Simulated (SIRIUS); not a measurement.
**A series of single points on Sn**

System: Sn (Fd-3m, 2 atoms in the cell).
Method: Kohn-Sham DFT of a periodic cell, PBEsol, dojo-sr-pbesol-0.4.1-standard, no spin polarisation (SIRIUS 7.12.0).

The 7 runs differ only in the geometry, by an even scaling of the cell at fixed fractional positions. The structure derives from an entry of the Crystallography Open Database.

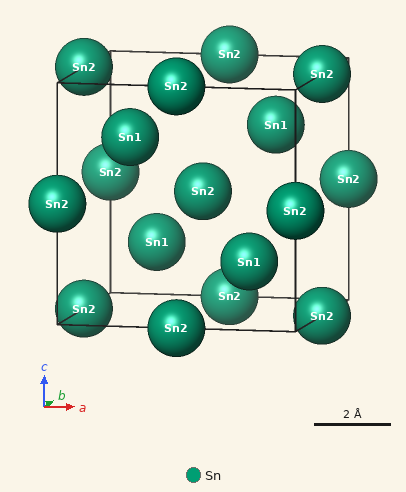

Figure 1. The structure of run 4 (spheres-only view of the cell 4 times as large as that of the calculation, set on its symmetry axes, seen slightly off an axis; atoms are numbered from 1 in the order of the input). An atom can appear more than once, as a periodic image.

## Input of run 4
```
{
  "control": {
    "processing_unit": "cpu",
    "verbosity": 2,
    "num_bands_to_print": 22,
    "print_forces": true,
    "print_stress": true
  },
  "parameters": {
    "electronic_structure_method": "pseudopotential",
    "xc_functionals": ["XC_GGA_X_PBE_SOL", "XC_GGA_C_PBE_SOL"],
    "gk_cutoff": 8.5,
    "pw_cutoff": 17.0,
    "ngridk": [7, 7, 7],
    "shiftk": [0, 0, 0],
    "smearing": "fermi_dirac",
    "smearing_width": 0.0018374661,
    "num_bands": 22,
    "num_mag_dims": 0,
    "num_dft_iter": 100,
    "energy_tol": 1e-08,
    "density_tol": 1e-06
  },
  "iterative_solver": {
    "type": "davidson",
    "min_tolerance": 1e-10
  },
  "mixer": {
    "type": "anderson",
    "beta": 0.7,
    "max_history": 8
  },
  "settings": {
    "tol_ne": 1e-10,
    "pseudo_grid_cutoff": 6.5
  },
  "unit_cell": {
    "lattice_vectors": [
      [0.0, 6.110132359031, 6.110132359031],
      [6.110132359031, 0.0, 6.110132359031],
      [6.110132359031, 6.110132359031, 0.0]
    ],
    "atom_coordinate_units": "lattice",
    "atom_types": ["Sn"],
    "atom_files": {
      "Sn": "Sn.json"
    },
    "atoms": {
      "Sn": [
        [0.75, 0.75, 0.75],
        [0.5, 0.5, 0.5]
      ]
    }
  }
}
```

Command:
```bash
upf_to_json Sn.upf
OMP_NUM_THREADS=1 sirius.scf --input=sirius.json --output=out.json --task=0
```

Run 3 differs from it as follows:
```diff
-      [0.0, 6.110132359031, 6.110132359031],
-      [6.110132359031, 0.0, 6.110132359031],
-      [6.110132359031, 6.110132359031, 0.0]
+      [0.0, 6.069123523705, 6.069123523705],
+      [6.069123523705, 0.0, 6.069123523705],
+      [6.069123523705, 6.069123523705, 0.0]
```

## Results, with one run withheld

| run | volume per atom (Å³) | free energy per atom, from the lowest run given (meV) | pressure (GPa) |
| --- | --- | --- | --- |
| 1 | 31.775 | 48.80 | 5.21 |
| 2 | 32.451 | 29.58 | 3.89 |
| 3 | 33.127 | ? | ? |
| 4 | 33.803 | 6.39 | 1.66 |
| 5 | 34.479 | 1.34 | 0.73 |
| 6 | 35.155 | 0.00 | −0.10 |
| 7 | 35.831 | 1.96 | −0.84 |

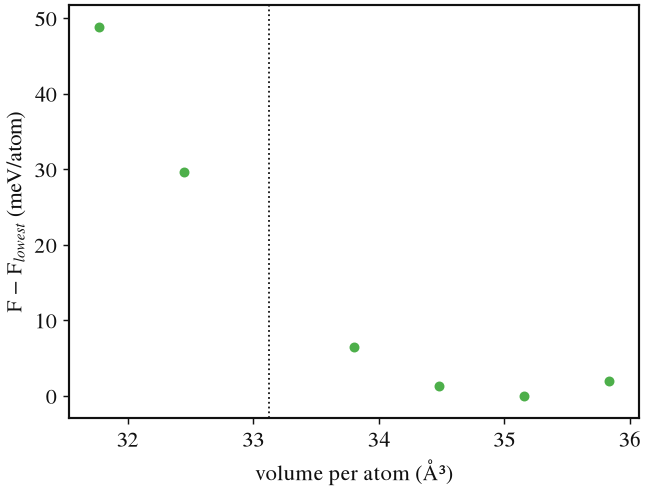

Figure 2. Free energy per atom of the runs given; the dotted line marks run 3.

Fit the runs given and predict run 3.

A cubic polynomial in V^(−2/3) (the Birch–Murnaghan form), fitted to the 6 runs given, misses them by at most 0.01 meV per atom. With x = V^(−2/3) − 0.09554 Å⁻², it reads F = 5.7886 + 5269.8 x + 1.2088e+06 x² + 6.6446e+06 x³ (meV per atom). At run 3 it gives 15.64 meV per atom, and the run itself gives 15.64. The slope of the fit gives a pressure −dF/dV of 2.72 GPa there, and the run prints 2.71 GPa. The fit has its minimum at 35.078 Å³ per atom, where V d²F/dV² gives 41.2 GPa: the bulk modulus at this level, since symmetry fixes the shape and the positions.

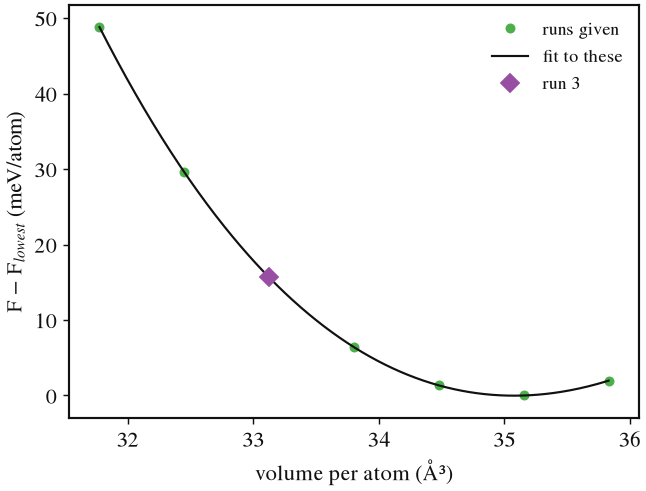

Figure 3. The fit and the withheld run.

## Some lines of the output (run 3)
```
[...]
[find] Total energy                   :    -157.25736714 (Ha),    -314.51473429 (Ry)
[find] Free energy (E-TS)             :    -157.25743173 (Ha),    -314.51486347 (Ry)
[find] Efermi                         :       0.30526164
[find] Total energy                   :    -157.25736720 (Ha),    -314.51473439 (Ry)
[find] Free energy (E-TS)             :    -157.25743178 (Ha),    -314.51486357 (Ry)
[find] Efermi                         :       0.30525939
[find] Total energy                   :    -157.25736721 (Ha),    -314.51473441 (Ry)
[find] Free energy (E-TS)             :    -157.25743179 (Ha),    -314.51486359 (Ry)
[find] Efermi                         :       0.30526241
[find] Total energy                   :    -157.25736721 (Ha),    -314.51473442 (Ry)
[find] Free energy (E-TS)             :    -157.25743180 (Ha),    -314.51486360 (Ry)
[find] Efermi                         :       0.30526193
[find] Efermi                         :       0.30526173
[find] Efermi                         :       0.30526136
```

Time and hardware: 7 timed runs behind this (PBEsol single point; inputs of 2 atoms) took 25 to 31 s of wall time each (median 30 s), on one thread of Intel Xeon Platinum 8488C (Sapphire Rapids). The hosts were shared with other jobs.
